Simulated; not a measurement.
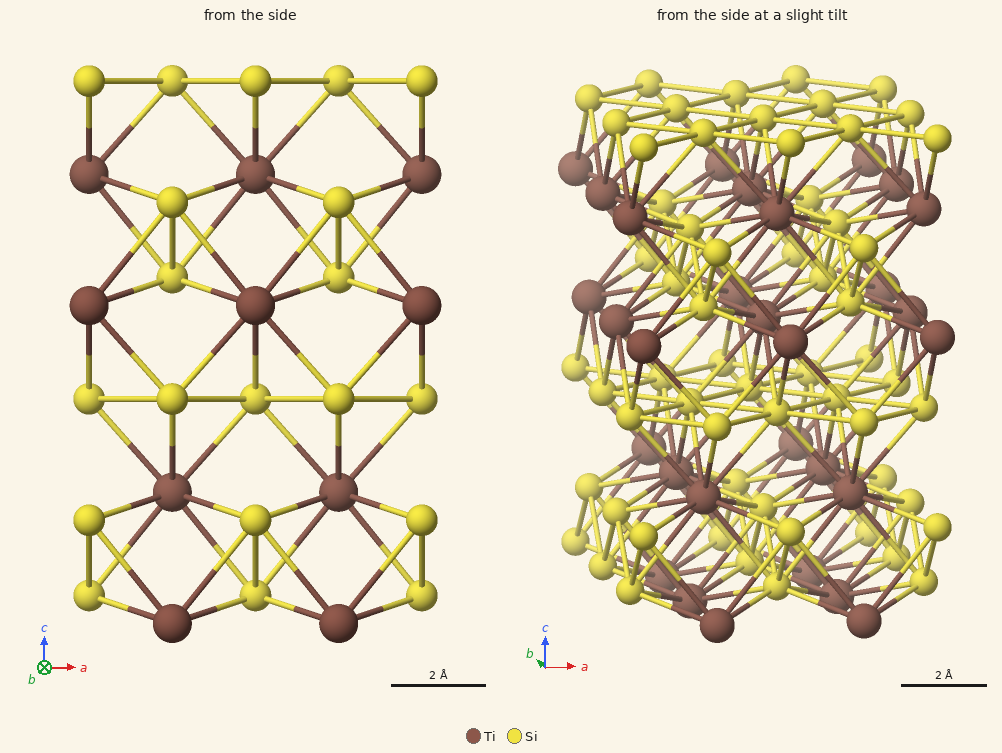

A ball-and-stick picture of a periodic slab, seen from the side and from the side at a slight tilt. The surface normal points up in side views; the vacuum is left out. 2×3 cells are drawn in the plane, with atoms at the edges repeated.

The cell holds 4 Ti, 8 Si.

### Which species face the vacuum on either side?

The top face ends in Si, the bottom face in Ti. The faces differ, so the slab can carry a dipole.

### Give the thickness from the bottom atom to the top atom.

About 12 Å from the lowest to the highest atom.

The initial geometry was a structure listed in the Materials Project. The crystal was then opened or pressed together across a cut. It went into a calculation with the program.

At this level of theory the run's own cell isn't at rest (forces up to 1.2 eV/Å), so its distances can differ from those at equilibrium, the more so the softer the solid.

Run time: the PBE single point behind this (12 atoms in its input) needed 3.7 min of wall time on 2 threads of Intel Xeon at 2.5 GHz (Skylake/Cascade Lake), with a peak memory of 1.4 GiB. The host was shared with other jobs. The program was a development build.
